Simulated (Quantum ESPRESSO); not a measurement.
**A series of single points on ZnF$_{2}$**

System: ZnF$_{2}$ (P4₂/mnm, 6 atoms in the cell).
Method: Kohn-Sham DFT of a periodic cell, LDA, GBRV 1.5 LDA, no spin polarisation (Quantum ESPRESSO 7.5).

The 7 runs differ only in the geometry, by an even scaling of the cell at fixed fractional positions. The structure derives from an entry of the Crystallography Open Database.

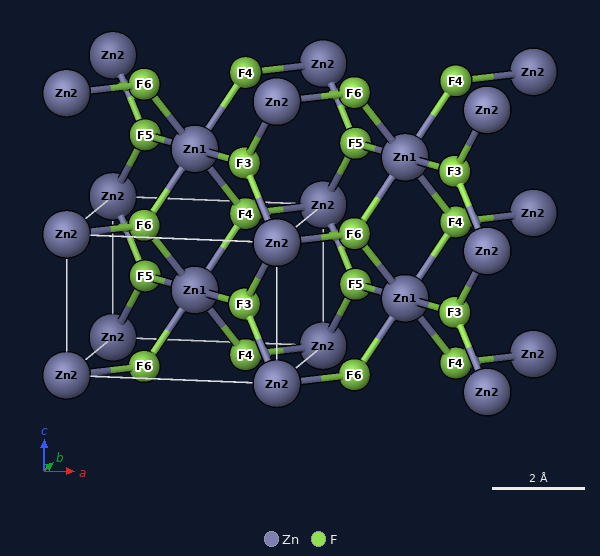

Figure 1. The structure of run 4 (ball-and-stick view of the cell of the calculation, repeated 2 × 1 × 2, seen slightly off an axis; atoms are numbered from 1 in the order of the input). An atom can appear more than once, as a periodic image.

### Input of run 4
```
&CONTROL
  calculation = 'scf'
  prefix = 'pwscf'
  outdir = './tmp'
  pseudo_dir = './pseudo'
  tstress = .true.
  disk_io = 'nowf'
/
&SYSTEM
  ibrav = 0
  nat = 6
  ntyp = 2
  ecutwfc = 56
  ecutrho = 448
  nbnd = 45
  occupations = 'smearing'
  smearing = 'fd'
  degauss = 0.00367493
/
&ELECTRONS
  conv_thr = 1.2d-09
  electron_maxstep = 120
  mixing_beta = 0.5
/
ATOMIC_SPECIES
Zn    65.3800 zn_lda_v1.uspp.F.UPF
F     18.9984 f_lda_v1.4.uspp.F.UPF
CELL_PARAMETERS angstrom
   4.7048000000    0.0000000000    0.0000000000
   0.0000000000    4.7048000000    0.0000000000
   0.0000000000    0.0000000000    3.1338000000
ATOMIC_POSITIONS crystal
Zn     0.5000000000    0.5000000000    0.5000000000
Zn     0.0000000000    0.0000000000    0.0000000000
F      0.8024000000    0.1976000000    0.5000000000
F      0.6976000000    0.6976000000    0.0000000000
F      0.1976000000    0.8024000000    0.5000000000
F      0.3024000000    0.3024000000    0.0000000000
K_POINTS automatic
6 6 9 0 0 0
```

Command:
```bash
OMP_NUM_THREADS=1 mpirun -n 2 pw.x -nk 2 -in pw.in > pw.out
```

Lattice vectors (Å) and fractional positions of run 4:
```
   4.704800    0.000000    0.000000
   0.000000    4.704800    0.000000
   0.000000    0.000000    3.133800
Zn  0.500000  0.500000  0.500000
Zn  0.000000  0.000000  0.000000
F   0.802400  0.197600  0.500000
F   0.697600  0.697600  0.000000
F   0.197600  0.802400  0.500000
F   0.302400  0.302400  0.000000
```

Run 2 differs from it as follows:
```diff
-   4.7048000000    0.0000000000    0.0000000000
-   0.0000000000    4.7048000000    0.0000000000
-   0.0000000000    0.0000000000    3.1338000000
+   4.6412138269    0.0000000000    0.0000000000
+   0.0000000000    4.6412138269    0.0000000000
+   0.0000000000    0.0000000000    3.0914461594
```

### Results, with one run withheld

| run | volume per atom (Å³) | free energy per atom, from the lowest run given (meV) | pressure (GPa) | gap on the mesh (eV) |
| --- | --- | --- | --- | --- |
| 1 | 10.868 | 0.00 | 2.53 | 3.45 |
| 2 | 11.099 | ? | ? | ? |
| 3 | 11.330 | 0.64 | −2.99 | 3.36 |
| 4 | 11.561 | 6.55 | −5.38 | 3.32 |
| 5 | 11.792 | 15.62 | −7.42 | 3.28 |
| 6 | 12.024 | 27.52 | −9.20 | 3.25 |
| 7 | 12.255 | 41.92 | −10.88 | 3.21 |

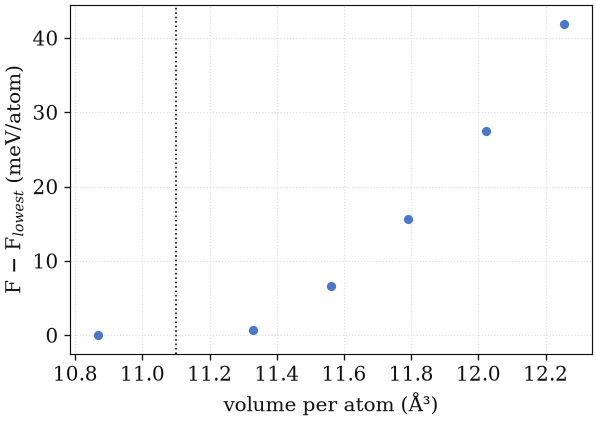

Figure 2. Free energy per atom of the runs given; the dotted line marks run 2.

What should run 2 give?

A cubic polynomial in V^(−2/3) (the Birch–Murnaghan form), fitted to the 6 runs given, misses them by at most 0.02 meV per atom. With x = V^(−2/3) − 0.19489 Å⁻², it reads F = 8.6795 − 3244.1 x + 2.5045e+05 x² + 4.5761e+05 x³ (meV per atom). At run 2 it gives −1.68 meV per atom, and the run itself gives −1.70. The slope of the fit gives a pressure −dF/dV of −0.28 GPa there, and the run prints −0.37 GPa. The two needn't agree exactly: the fit is approximate, and the printed stress carries an error of its own. The fit has its minimum at 11.076 Å³ per atom, where V d²F/dV² gives 135 GPa. Cell shape and fractional positions are held, so this is the stiffness under even scaling; the relaxed bulk modulus wasn't computed. The gap on the mesh goes, without turning, from 3.45 eV in run 1 to 3.21 eV in run 7; run 2 has 3.40 eV. These are gaps of this functional on this mesh, which can miss the band edges; they aren't the measured gap.

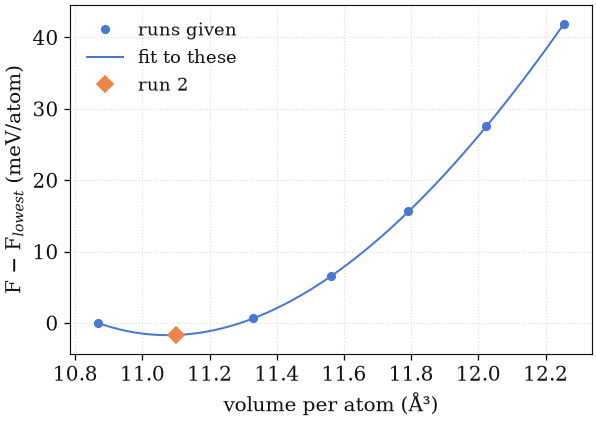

Figure 3. The fit and the withheld run.

### Some lines of the output (run 2)
```
[...]
     number of k points=    50  Fermi-Dirac smearing, width (Ry)=  0.0037
     total energy              =   -1116.92765872 Ry
     total energy              =   -1117.07356374 Ry
     total energy              =   -1117.09430779 Ry
     total energy              =   -1117.09469318 Ry
     total energy              =   -1117.09479200 Ry
     total energy              =   -1117.09479289 Ry
     total energy              =   -1117.09479300 Ry
     total energy              =   -1117.09479301 Ry
     the Fermi energy is     7.5451 ev
!    total energy              =   -1117.09479301 Ry
     The total energy is F=E-TS. E is the sum of the following terms:
     Computing stress (Cartesian axis) and pressure
          total   stress  (Ry/bohr**3)                   (kbar)     P=       -3.73
```

Timing: 7 timed runs behind this (LDA single point; inputs of 6 atoms) took 46 to 52 s of wall time each (median 47 s), on 2 MPI ranks of Intel Xeon Platinum 8488C (Sapphire Rapids). The hosts were shared with other jobs.
